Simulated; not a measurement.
Run report: TiAs, band-structure calculation

- system: TiAs (4 atoms in the cell)
- method: DFT r2SCAN, scalar-relativistic, plane waves, PAW, no spin polarisation

The structure derives from a Materials Project entry. Figures and captions count atoms from 1; the log counts them from 0 in places.

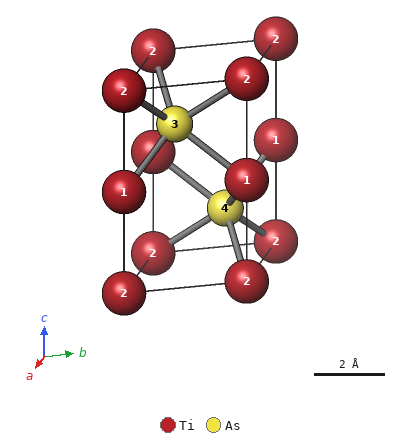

*The structure as given in the input (ball-and-stick view of the cell of the calculation, seen slightly off an axis; atoms are numbered from 1 in the order of the input).*

Near neighbours in the crystal (not all of them lie inside the picture): Ti has 6 As at 2.61 Å; As has 6 Ti at 2.61 Å.

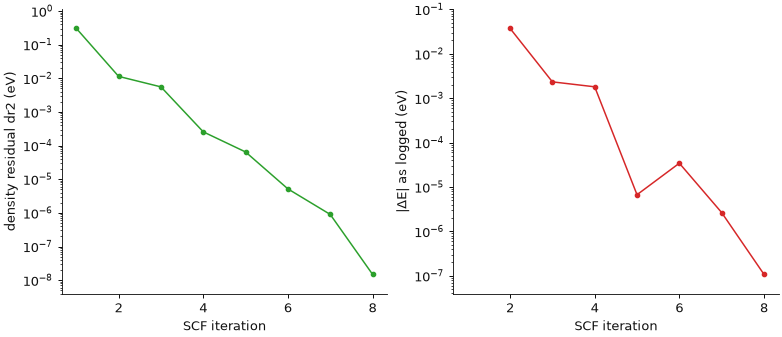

*Convergence of the self-consistent field: density residual dr2 and size of the energy change against the SCF iteration.*

The residual falls at every step.

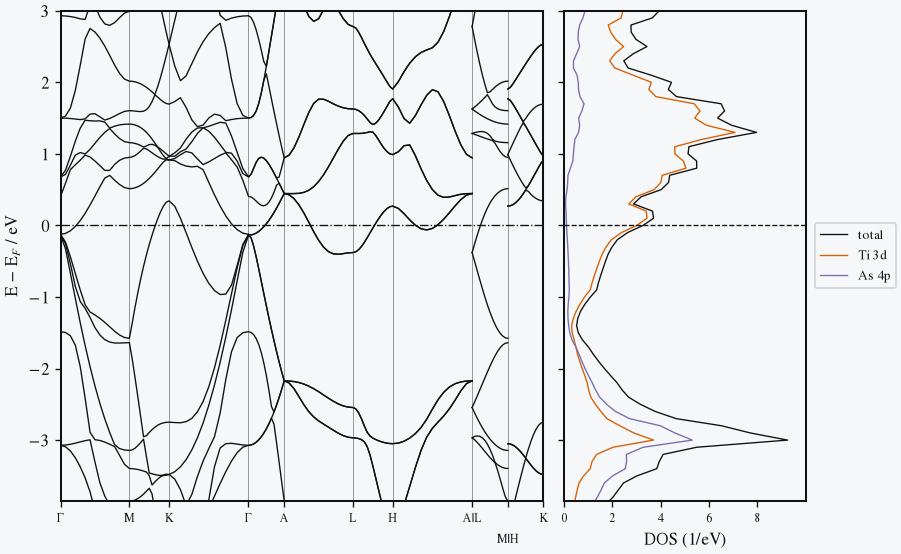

*Band structure along Γ–M–K–Γ–A–L–H–A|L–M|H–K and density of states (projected on Löwdin-orthogonalised atomic shells), with energies from the Fermi level.*

Bands cross the Fermi level: a metal at this level of theory.

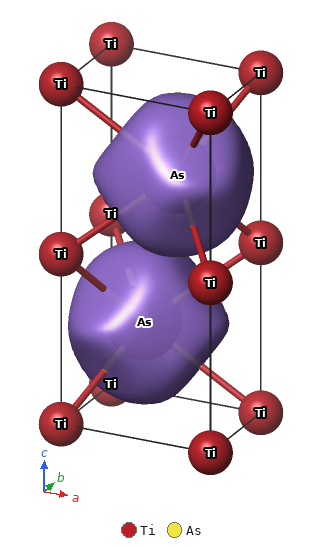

*Isosurface of the ELF at 0.55 (purple), seen slightly off an axis. Core shells and regions of very low density are left out. Sticks mark near contacts. The outline is the cell set on symmetry axes.*

Along the contacts the grid gives the following. Ti–As (2.61 Å): the ELF is about 0.50 at the midpoint; a polar contact without a shared pair, in a metal. In a PAW calculation such maps are meaningful between the atoms, not at the nuclei.

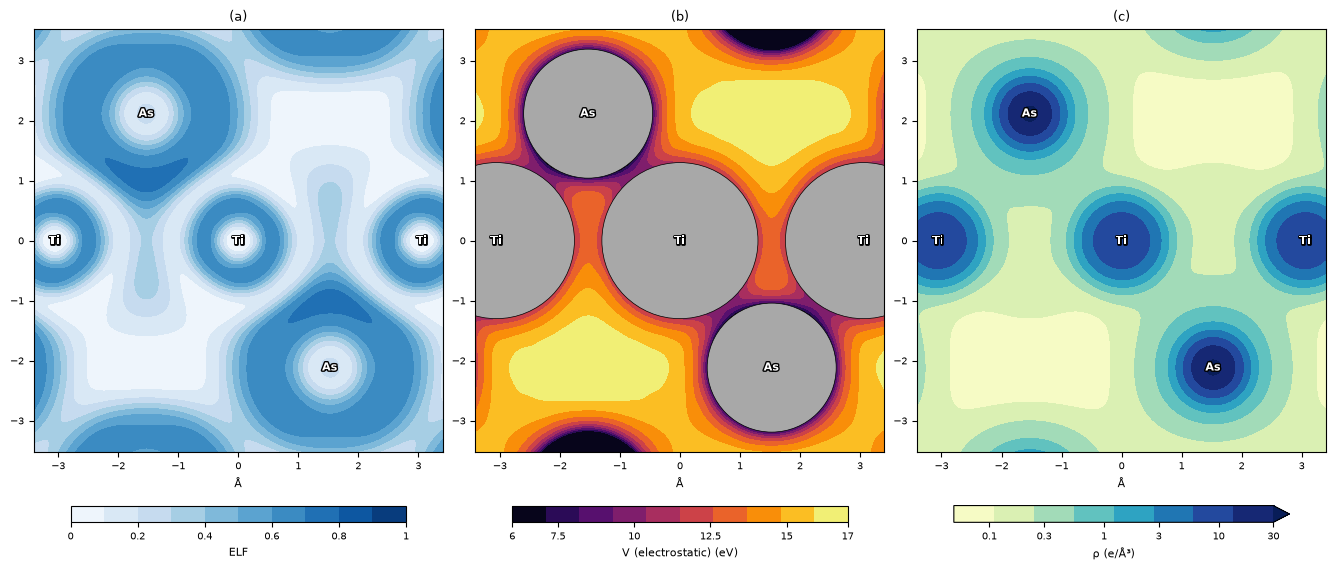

*(a) ELF; (b) electrostatic potential (local pseudopotential plus Hartree) felt by an electron; (c) valence electron density on the (110) plane of the conventional cell. Grey discs, where drawn, cover atomic cores.*

The plane passes through Ti and As nuclei. Ti–As (2.61 Å): ρ is about 0.35 e/Å³ halfway; the ELF is about 0.50 at the midpoint (no shared pair; the contact is polar). Away from the nuclei the density in this plane falls to 0.05 e/Å³ at its lowest. The strong features right at Ti lie inside the PAW spheres (semicore, d or f shells) and say nothing about bonding. Outside the cores the potential energy rises away from the atoms and is highest about 2.1 Å from the nearest atoms; outside the discs it spans about 10 eV, and its zero is arbitrary.

The input and output of the run follow.

### Input
```yaml
crystal:
  lattice:
    - [3.6639293622, 0.0, 0.0]
    - [-1.8319646811, 3.1730559053, 0.0]
    - [0.0, 0.0, 6.1150351069]
  atoms:
    - { symbol: Ti, position: [0.0, 0.0, 0.5] }
    - { symbol: Ti, position: [0.0, 0.0, 0.0] }
    - { symbol: As, position: [0.6666666667, 0.3333333333, 0.75] }
    - { symbol: As, position: [0.3333333333, 0.6666666667, 0.25] }
basis:
  ecutwfc: 500
kpoints:
  mp_grid: { grid: [12, 12, 8] }
  band_path:
    path:
      - [[0.0, 0.0, 0.0], [0.5, 0.0, 0.0], [0.33333333, 0.33333333, 0.0], [0.0, 0.0, 0.0], [0.0, 0.0, 0.5], [0.5, 0.0, 0.5], [0.33333333, 0.33333333, 0.5], [0.0, 0.0, 0.5]]
      - [[0.5, 0.0, 0.5], [0.5, 0.0, 0.0]]
      - [[0.33333333, 0.33333333, 0.5], [0.33333333, 0.33333333, 0.0]]
    npoints: 14
hamiltonian:
  xc: r2scan
scf:
  occupations: { method: gaussian, width: 0.1 }
  n_extra_bands: 10
output:
  forces: true
  stress: true
  eigenvalues: true
  populations: true
  dos: { projected: true, de: 0.02, nscf_kmesh: { grid: [18, 18, 12] } }
  bader: true
  write_density: true
  write_potential: true
  elf: true
  volumetric_format: npy
```

Launch command:
```bash
dft run input.yaml --threads 1 --pin off --max-ram 2560MiB --backend cpu --events-out ev --progress --plain --runs-dir out
```

### What the program printed
```
scf.n_extra_bands = 10 over 27 filled bands (N_el = 54.0): the run solves 37 bands
Engine: dft, aarch64-unknown-linux-gnu
Pseudopotentials: kind: paw
Pseudopotential: Ti, paw, valence charge 12, recommended cutoff 500 eV (meta_gga), Ti.paw
Pseudopotential: As, paw, valence charge 15, recommended cutoff 500 eV (meta_gga), As.paw
Functional definition: r2SCAN
  parameter k0 = 0.174
  parameter k1 = 0.065
  parameter a1 = 4.9479
  exchange = r2scan_x(k0 = k0, k1 = k1, a1 = a1)
  correlation = r2scan_c
Crystal: 4 atoms, lattice volume = 71.092 Å³
Basis set: ecut = 500 eV, 1799 PW (Γ), exchange–correlation on 108×108×180 points (64 copies of the dense FFT grid, shifted against one another)
Bands: 37, of which v1, the nominal top of the filled ones, is band 27 counted from 1 (26 counted from 0)
Symmetry: 24 space group operations
Space group: P63/mmc (ITA 194), of the structure as read, at distance tolerance 4.1e-5 Å
k-points: 95 of 1152
Non-local potential: Ti, projectors of the file, l = 0: 3, l = 1: 2, l = 2: 3, l = 3: 1
Non-local potential: As, projectors of the file, l = 0: 2, l = 1: 2, l = 2: 3, l = 3: 1
PAW form: soft (Blöchl's): semilocal exchange-correlation on the pseudo side does not see the compensation charge
PAW frozen core: Ti, regenerated for the run's functional (the file was generated under x = pbe(κ = 0.804, μ = 0.2195149727645171), c = pbe(β = 0.06672455060314922))
PAW frozen core: As, regenerated for the run's functional (the file was generated under x = pbe(κ = 0.804, μ = 0.2195149727645171), c = pbe(β = 0.06672455060314922))
PAW one-centre angular grid: Ti, 590 points (default); XC on 160 Gauss nodes
PAW one-centre angular grid: As, 590 points (default); XC on 160 Gauss nodes
Initial density: superposition of atomic densities (neutral atoms: chi_scale 0, normalization atom), corrected by the library's trained network
Initial wavefunctions: pseudopotential atomic-orbital guess
Functional: x = r2scan, c = r2scan; τ floored in thin density (d = 2e-4 eV/Å³)
SCF iter   1: F=—  HF=-14742.108277 eV  |F-HF|=—  |Δ(HF+E_count)|=         —  Δρ=1.72e-2  dr2=3.05e-1  dr2_τ=2.84e-2  ethr=1.77e-3  ⟨swp⟩=5.5  Hψ=13485  notcnv=0  defer=2
preconditioner: auto → Kerker (q_TF=auto, 2.606 Å⁻¹)  [metal: Δε(μ)=0.009 eV  Ē_g=7.728 eV  σ=0.100 eV  W_gap=0.05  n_scr=22 (ndim 8)  ℏωp=18.7 eV  f_vac=0.000  D(μ)=3.16/eV (n_scr^D=22)]
SCF iter   2: F=—  HF=-14742.145748 eV  |F-HF|=—  |Δ(HF+E_count)|=   3.75e-2  Δρ=4.31e-3  dr2=1.14e-2  dr2_τ=4.16e-3  ethr=5.64e-4  ⟨swp⟩=3.0  Hψ=7442  notcnv=0  defer=146
SCF iter   3: F=—  HF=-14742.148084 eV  |F-HF|=—  |Δ(HF+E_count)|=   2.34e-3  Δρ=2.86e-3  dr2=5.56e-3  dr2_τ=2.91e-4  ethr=2.11e-5  ⟨swp⟩=3.0  Hψ=6481  notcnv=0  defer=146
SCF iter   4: F=—  HF=-14742.149890 eV  |F-HF|=—  |Δ(HF+E_count)|=   1.81e-3  Δρ=5.65e-4  dr2=2.56e-4  dr2_τ=1.37e-5  ethr=1.03e-5  ⟨swp⟩=2.0  Hψ=5027  notcnv=0  defer=146
SCF iter   5: F=—  HF=-14742.149884 eV  |F-HF|=—  |Δ(HF+E_count)|=   6.71e-6  Δρ=2.63e-4  dr2=6.46e-5  dr2_τ=2.72e-6  ethr=4.74e-7  ⟨swp⟩=2.0  Hψ=5581  notcnv=0  defer=146
SCF iter   6: F=—  HF=-14742.149918 eV  |F-HF|=—  |Δ(HF+E_count)|=   3.44e-5  Δρ=8.83e-5  dr2=5.16e-6  dr2_τ=2.57e-7  ethr=1.20e-7  ⟨swp⟩=2.0  Hψ=4234  notcnv=0  defer=146
SCF iter   7: F=—  HF=-14742.149921 eV  |F-HF|=—  |Δ(HF+E_count)|=   2.66e-6  Δρ=2.74e-5  dr2=8.99e-7  dr2_τ=2.19e-8  ethr=9.56e-9  ⟨swp⟩=2.0  Hψ=4237  notcnv=0  defer=146
SCF iter   8: F=-14742.149921 eV  HF=-14742.149921 eV  |F-HF|=4.90e-9  |Δ(HF+E_count)|=   1.08e-7  Δρ=4.81e-6  dr2=1.49e-8  dr2_τ=7.49e-10  ethr=1.85e-10  ⟨swp⟩=10.9  Hψ=20710  notcnv=0
SCF 1 converged in 8 iterations: F = -14742.149921 eV  dr2 = 1.49e-8
  greatest PAW one-centre occupation: 1.001 electrons in one spin orbital (limit 2), on the Ti atom at site 0 (counted from 0), in its partial waves of l = 1
NSCF: frozen V_eff on 129 k-points
NSCF: frozen V_eff on 259 k-points
SCF converged after 8 iterations
Free energy (F): -14742.149921 eV
Harris-Foulkes:  -14742.149921 eV  (|F-HF|=4.90e-9)
Internal energy: -14742.133410 eV  (E = F + TS)
E sigma→0 (E₀):  -14742.141665 eV
Entropy (-TS):   -0.016511 eV (-4.128 meV/atom)
Fermi energy:    13.316895 eV
--- Per-component energies (eV) ---
  E_band       = -756.085983
  E_kinetic    = 754.514427
  E_local      = -4731.930182  (includes V_loc(G=0)·N_el)
  E_nonlocal   = -1324.864696
  E_hartree    = 2439.212209
  E_xc         = -337.300343
  E_vxc        = -438.197954  (∫ρ·V_xc dr)
  E_paw        = -5809.487692  (= ΣΔE_a)
  E_vpaw       = 79.020559  (= ΣTr[D̂ρ^β])
  E_aug_tail   = 0.000171  (compensation charges beyond the density's cutoff)
  E_vtau       = 26.950269  (kinetic-family band-sum trace: ∫τ·v_τ [+ j·A + Jᵃ·Aᵃ] dr)
  E_ewald      = -5728.855575
  E_core_change = -3.421730  (= ΣΔE_core)
  E_smearing   = -0.016511  (= −TS)
  E_closure    = 0.000000  (closes the sum)
  Σ components = -14742.149921   (vs F -14742.149921, Δ=0.00e0)
--- Forces (eV/Å), atoms counted from 1 ---
  atom   1  Ti     0.00000000     0.00000000     0.00000000
  atom   2  Ti    -0.00000000     0.00000000     0.00000000
  atom   3  As    -0.00000000     0.00000000     0.00000000
  atom   4  As    -0.00000000    -0.00000000     0.00000000
  max |Σ_I F_I| component: 6.94e-18 eV/Å
--- Stress (GPa, compression-positive) ---
       -0.838085      -0.000000       0.000000
       -0.000000      -0.838085       0.000000
        0.000000       0.000000      -2.140873
  P = ⅓ Tr σ = -1.2723 GPa (-12.723 kbar)
--- Band table (eV; the first three rows and the last of 95) ---
  k-point 0: bands = ["-46.6199", "-46.5953", "-22.8842", "-22.8842", "-22.8682", "-22.8682", "-22.8665", "-22.8665", "-22.8563", "-22.8536", "-22.8474", "-22.8474", "-21.8431", "-21.8431", "-21.8305", "-21.8155", "-21.8155", "-21.5793", "-0.2000", "1.9048", "6.9207", "10.2443", "10.2443", "11.8321", "13.1800", "13.1800", "13.1920", "13.1920", "13.7243", "13.9952", "13.9952", "14.8171", "14.8171", "16.2467", "18.0321", "18.5979", "18.5979"]
  k-point 1: bands = ["-46.6190", "-46.5963", "-22.8841", "-22.8841", "-22.8717", "-22.8717", "-22.8629", "-22.8629", "-22.8561", "-22.8536", "-22.8476", "-22.8476", "-21.8420", "-21.8420", "-21.8212", "-21.8166", "-21.8166", "-21.5891", "-0.1438", "1.7759", "7.1349", "10.3019", "10.3019", "11.6995", "12.7974", "12.7974", "13.2208", "13.2208", "13.6391", "14.2298", "14.2298", "14.9614", "14.9614", "15.9883", "18.2684", "18.4910", "18.4910"]
  k-point 2: bands = ["-46.6163", "-46.5989", "-22.8836", "-22.8836", "-22.8755", "-22.8755", "-22.8588", "-22.8588", "-22.8557", "-22.8538", "-22.8484", "-22.8484", "-21.8391", "-21.8391", "-21.8196", "-21.8196", "-21.7945", "-21.6169", "0.0219", "1.4508", "7.7124", "10.4737", "10.4737", "11.2198", "12.1941", "12.1941", "13.3401", "13.3401", "13.6044", "14.2216", "14.2216", "15.4369", "15.5393", "15.5393", "18.1759", "18.1759", "18.7803"]
  k-point 94: bands = ["-46.6024", "-46.6024", "-22.8892", "-22.8892", "-22.8793", "-22.8793", "-22.8495", "-22.8495", "-22.8495", "-22.8495", "-22.8461", "-22.8461", "-21.8932", "-21.8932", "-21.8723", "-21.8723", "-21.6716", "-21.6716", "2.1061", "2.1061", "8.3379", "8.3379", "9.0791", "9.0791", "10.2666", "10.2666", "13.5869", "13.5869", "14.3069", "14.3069", "15.0871", "15.0871", "15.2226", "15.2226", "18.1120", "18.1120", "19.7862"]
--- Löwdin populations: 4 sites ---
  site symbol       q [e]
     0     Ti     11.3435
     1     Ti     11.3435
     2     As     15.5533
     3     As     15.5533
  spilling = 0.003823 (of n_electrons = 54.000000)
--- Bader charges: 4 sites ---
  site symbol  charge [e]  shift [e]
     0     Ti      1.4439     0.0013
     1     Ti      1.4439     0.0013
     2     As     -1.4439     0.0013
     3     As     -1.4439     0.0013
  estimated error of the sums over rays = 7.2e-4 e
```

### File bader_charges.tsv
```
# site	symbol	x_ang	y_ang	z_ang	partial_charge_e	electrons	volume_ang3	relative_density_drop	shared_charge_e	partial_wave_shift_e
# quadrature_error_electrons = 7.2e-4
0	Ti	0.0000	0.0000	3.0575	1.44392	20.55608	10.51	-	1.44392	0.00135
1	Ti	0.0000	0.0000	0.0000	1.44390	20.55610	10.51	-	1.44390	0.00135
2	As	1.8320	1.0577	4.5863	-1.44391	34.44391	25.03	-	-1.44391	0.00135
3	As	0.0000	2.1154	1.5288	-1.44392	34.44392	25.03	-	-1.44392	0.00135
```

### Key numbers

```csv
quantity,value
outcome,converged
space group (tolerance 0.01 Å),P6₃/mmc (194)
electrons treated,54
free energy,−14742.1499 eV
Fermi energy,13.317 eV
gap on the k-point mesh,none (metallic)
pressure,−1.27 GPa
largest force (length of the vector),under 0.001 eV/Å
hardware,"1 thread of Arm Neoverse V2, 24 GiB of memory available, shared host"
wall time,1.7 min
peak memory,0.8 GiB
```
